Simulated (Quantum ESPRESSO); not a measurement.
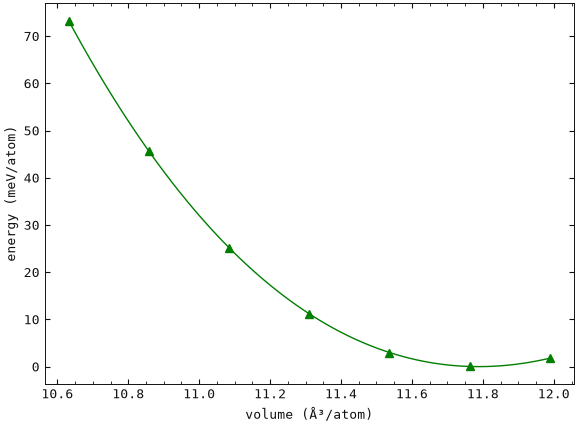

The plot gives the computed energy against volume.

How it was computed, with Quantum ESPRESSO 7.5: plane-wave DFT, no spin polarisation; energies at scaled volumes of the given cell, shape and fractions fixed, counted from the fit's minimum, third-order Birch-Murnaghan fit. Level: PBE.

Question: For which of these solids was it computed?
A. Hf, P6_3/mmc (No. 194)
B. Pd, Fm-3m (No. 225)
C. GaN, P6_3mc (No. 186)

Answer: C, GaN: energy from 0.05 meV/atom to 73.31 meV/atom, V0 11.79 Å³/atom, B0 172 GPa. The others give: Hf, energy from 0.27 meV/atom to 36.27 meV/atom, V0 22.52 Å³/atom, B0 108 GPa; Pd, energy from 0.03 meV/atom to 88.63 meV/atom, V0 15.31 Å³/atom, B0 169 GPa.

For GaN, limits of the calculation: the atomic fractions, and in a volume scan the shape, are frozen while scaling, which makes layered, chain and framework solids too stiff.

For Hf, limits of the calculation: the atomic fractions, and in a volume scan the shape, are frozen while scaling, which makes layered, chain and framework solids too stiff.

Timing: 3 timed runs behind this (PBE equation of state) took 42 s to 4.5 min of wall time each, on one thread of Arm Neoverse V1 or Intel Xeon 6975P-C (Granite Rapids). Launch command: `OMP_NUM_THREADS=1 pw.x -in pw.in > pw.out`. The hosts were shared with other jobs.
